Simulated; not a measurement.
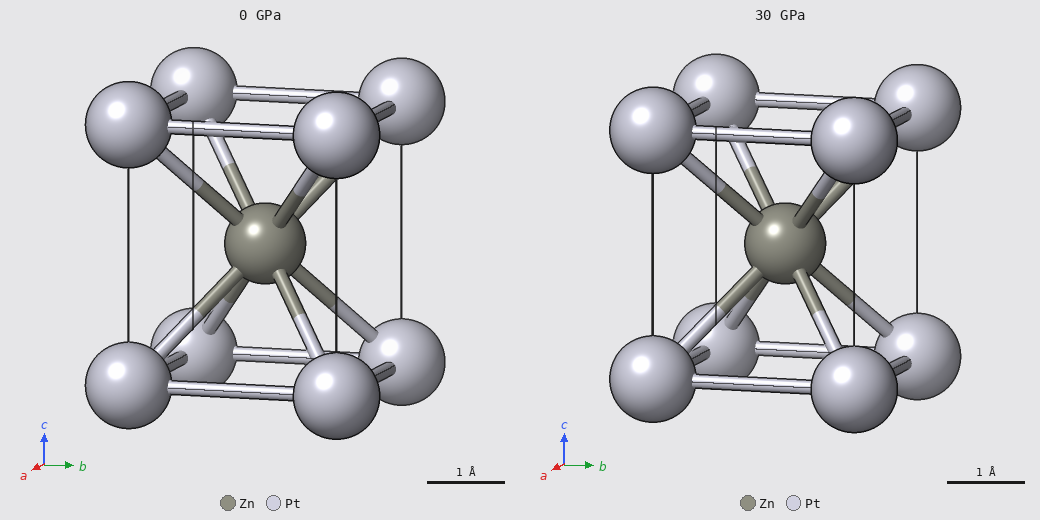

ZnPt, CuAu (L1₀) type, space group P4/mmm (No. 123), relaxed (cell and atoms) under a series of hydrostatic pressures; the conventional cell is drawn at the lowest and the highest, to one scale (sticks follow a distance rule). The start was a structure as deposited in the Crystallography Open Database.

Alike in all runs: unnamed code; functional PBEsol; potentials built-in PAW; cutoff 420 eV; k mesh 9 × 9 × 8 on the run's cell of 2 atoms; occupations fermi-dirac, width 0.05 eV; no spin polarisation; no spin-orbit coupling.

| pressure (GPa) | volume (Å³/atom) | a (Å) | c (Å) |
| --- | --- | --- | --- |
| 0.0 | 13.952 | 2.844 | 3.450 |
| 2.0 | 13.819 | 2.836 | 3.436 |
| 5.0 | 13.632 | 2.825 | 3.417 |
| 10.0 | ? | ? | ? |
| 20.0 | 12.876 | 2.778 | 3.336 |
| 30.0 | 12.483 | 2.754 | 3.292 |

### Fit a third-order Birch-Murnaghan equation to the rows given and use it to fill in the volume that is left out.

The fit gives V0 = 13.95 Å³/atom, B0 = 203 GPa and B0′ = 5.1, which puts the volume at 10.0 GPa at 13.35 Å³/atom. The run gave volume 13.352 Å³/atom; a 2.808 Å; c 3.387 Å.

### Which axis yields most up to 30 GPa?

The c axis: a −3.2 %, c −4.6 %, against −10.5 % in volume.

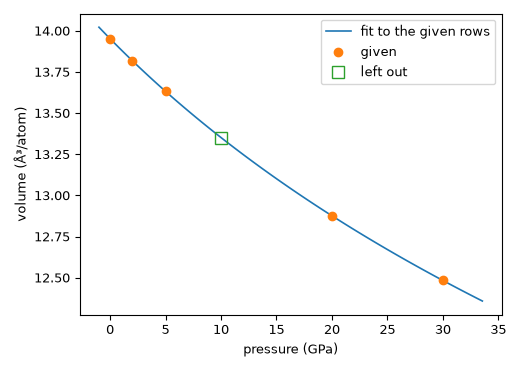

Volume against pressure, with the fit. The structure was kept in its own symmetry, so a change to another phase within this range wouldn't be seen.

Caveat: the plane-wave basis is chosen anew once the cell has moved, so the energies of steps on either side of that aren't comparable; spin-orbit coupling is left out, which matters for Pt, if less for volumes and forces than for levels.

Timing: 6 timed runs behind this (PBEsol cell relaxation; inputs of 2 atoms) needed 7 to 9.8 s of wall time each (median 7.3 s), on 2 threads of Arm Neoverse V2. Launch command: `dft run input.yaml --threads 2 --pin off --max-ram 5632MiB --backend cpu --events-out ev --progress --plain --runs-dir out`. The hosts were shared, so the times are rough. The program was a development build.
